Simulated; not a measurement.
AlGaN2 (space group P-4m2, No. 115). Coordinates: the input geometry of an electronic-structure calculation (not necessarily at equilibrium).

```
CELL_PARAMETERS angstrom
3.16827 0.00000 0.00000
0.00000 3.16827 0.00000
0.00000 0.00000 4.46314
ATOMIC_POSITIONS crystal
Al 0.50000 0.50000 0.50000
Ga 0.00000 0.00000 0.00000
N 0.50000 0.00000 0.26173
N 0.00000 0.50000 0.73827
```

Describe how the polyhedra about Al and Ga are linked (bonds: Al–N below 2.1 Å and Ga–N below 2.2 Å).

Al: AlN4 tetrahedron, sharing corners with twelve neighbours; Ga: GaN4 tetrahedron, sharing corners with twelve neighbours.

They form a three-dimensional framework of corner-sharing tetrahedra.

Centre to centre across a shared corner: 3.16 to 3.17 Å.

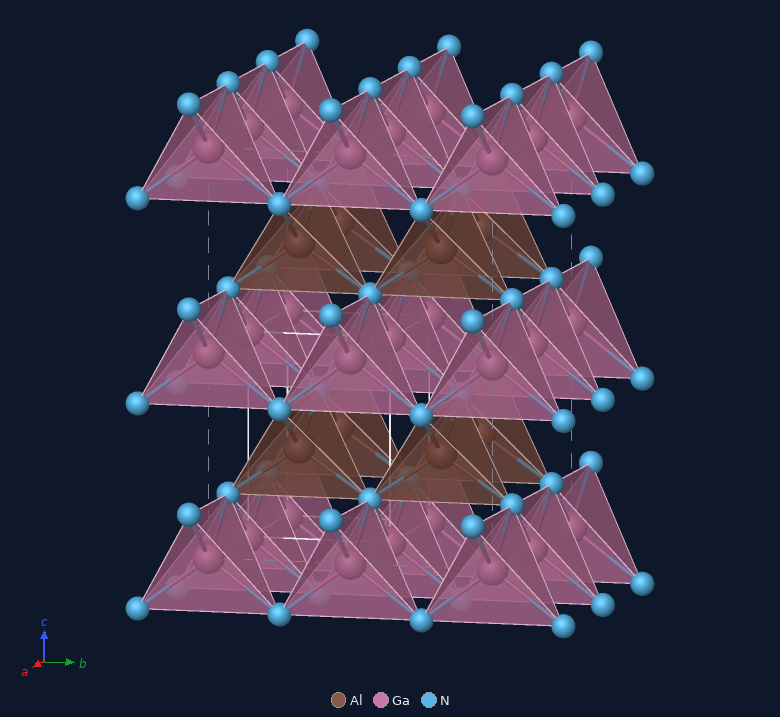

Polyhedra are drawn about Al and Ga (bonds: Al–N below 2.1 Å and Ga–N below 2.2 Å); other atoms are plain spheres.

A run of the PBE single point behind this (16 atoms in its input) needed 4.4 s of wall time on 4 threads of Intel Xeon 6975P-C (Granite Rapids), with a peak memory of 0.68 GiB. The host was shared, so the time is rough. The program was a development build.
